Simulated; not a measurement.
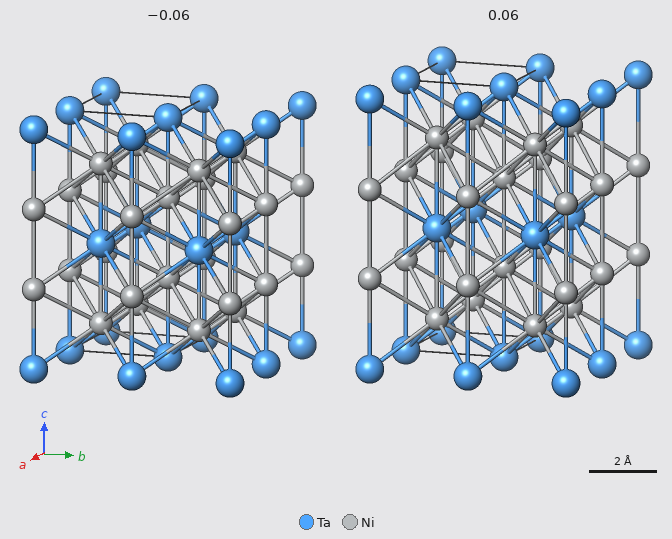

A crystal of TaNi$_{2}$ (set up in I4/mmm), under strain along c alone (the other axes held, atoms relaxed), with energies (extrapolated to zero smearing) counted from the relaxed crystal, which is the row at zero. The picture shows the first and the last member. A ball-and-stick model of the cell of the calculation, repeated 2 × 2 × 1 with one cell outlined, seen slightly off an axis.

Computed with an electronic-structure code: DFT PBEsol, scalar-relativistic, plane waves, PAW. Set-up: plane-wave cutoff 420 eV; k-point mesh 12 × 12 × 6; occupations gaussian; smearing width 0.1 eV; no spin polarisation; atoms relaxed in a fixed cell; force threshold 0.008 eV/Å.

```json
{"strain": "−0.06", "energy (meV/atom)": "72.82", "a (Å)": "3.136", "c (Å)": "7.326"}
{"strain": "−0.04", "energy (meV/atom)": "30.56", "a (Å)": "3.136", "c (Å)": "7.481"}
{"strain": "−0.02", "energy (meV/atom)": "7.24", "a (Å)": "3.136", "c (Å)": "7.637"}
{"strain": "0.0", "energy (meV/atom)": "0.00", "a (Å)": "3.136", "c (Å)": "7.793"}
{"strain": "0.02", "energy (meV/atom)": "6.40", "a (Å)": "3.136", "c (Å)": "7.949"}
{"strain": "0.04", "energy (meV/atom)": "?", "a (Å)": "?", "c (Å)": "?"}
{"strain": "0.06", "energy (meV/atom)": "50.94", "a (Å)": "3.136", "c (Å)": "8.261"}
```

> One row is withheld. What does the calculation give there?

A parabola through three neighbouring rows (0.0, 0.02, 0.06) gives, with Lagrange weights, (−0.3333)(0.00) + (1.0000)(6.40) + (0.3333)(50.94) = 23.38 meV/atom. The calculation gives 24.06 meV/atom (a = 3.136 Å, c = 8.105 Å). The estimate is 0.68 meV/atom too low. From the first member to the last: Ni–Ta 2.439 → 2.769 Å, Ni–Ni 2.448 → 2.722 Å, Ni–Ni 2.528 → 2.627 Å.

The whole series:

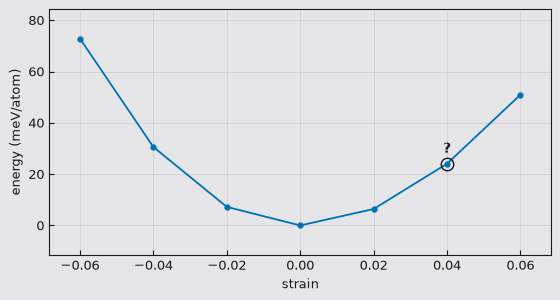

Wall-clock times with 6 atoms in the input, where recorded: PBEsol single point, 29 s; PBEsol relaxation (6 runs), 57 to 98 s each. They ran on one thread (processor not recorded). The times give a sense of scale, and aren't a controlled comparison. The program was a development build.
